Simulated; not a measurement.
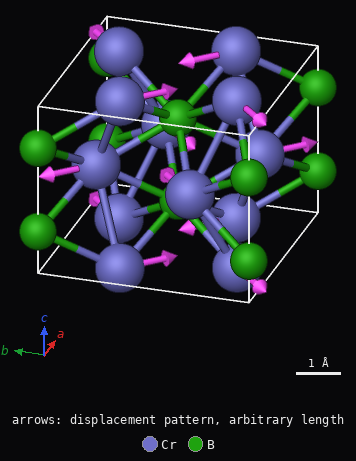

One vibrational mode of a crystal of Cr₂B at the zone centre. The pink arrows give the relative displacements of the atoms. The picture is a ball-and-stick view of the conventional cell (2 times the calculation's cell), seen from a free direction. Lengths and directions refer to the drawn axes.

These are results of DFT PBE, scalar-relativistic, plane waves, PAW, not measurements. Settings: plane-wave cutoff 420 eV; k-point mesh 12 × 12 × 12; occupations fermi dirac; smearing width 0.15 eV; no spin polarisation.

The frequencies depend somewhat on the k-mesh and the smearing.

Describe the mode and give its frequency.

This is the B₁g mode at 333 cm⁻¹, optical level 7 of 11, counted from below (1 lower level is imaginary, so the structure is unstable), Raman-active by symmetry. The B atoms stay at rest; atoms of one kind move against one another, with no net shift of their sublattice.

The PBE phonon run behind this took 36 min of wall time on one thread of Intel Xeon at 2.7 GHz, with a peak memory of 2.4 GiB. The host was shared, so the time is rough. The program was a development build.
